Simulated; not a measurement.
Read the following structure.

```
Pt Se
1.0
     3.32823    0.00000    0.00000
    -1.66412    2.88233    0.00000
     0.00000    0.00000   16.70982
Pt Se
1 2
Direct
  0.00000 0.00000 0.50000
  0.33333 0.66667 0.59979
  0.33333 0.66667 0.40021
```

Summarise the structure in words.

Answer. Its composition is PtSe$_{2}$. Cell content 1 Pt, 2 Se; Z = 1. Each Pt has six Se in a trigonal prismatic arrangement at 2.54 Å. The Se atoms are each bonded to three Pt in a trigonal pyramidal arrangement at 2.54 Å. The contacts within bonding distance build PtSe2 layers parallel to (001).

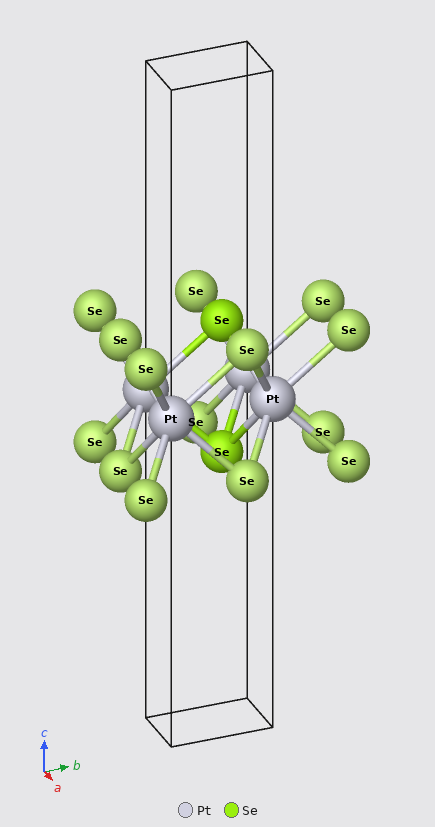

An orthographic ball-and-stick view of the structure, slightly off an axis. Lines trace the edges of the simulation cell. The bonded neighbours beyond the faces are included, in fainter colours. Colours: platinum light grey, selenium green.

The initial geometry was a structure listed in the Materials Project, with elements exchanged, so it need not be a known form of the compound. The cell was then strained or its atoms displaced on purpose. It was run through an electronic-structure code as a DFT input.

Run time: the PBEsol single point behind this (3 atoms in its input) needed 53 s on one thread (processor not recorded). Launch command: `dft run input.yaml --threads 1 --pin off --max-ram 1331MiB --backend cpu --events-out ev --progress --plain --runs-dir out`. The program was a development build.
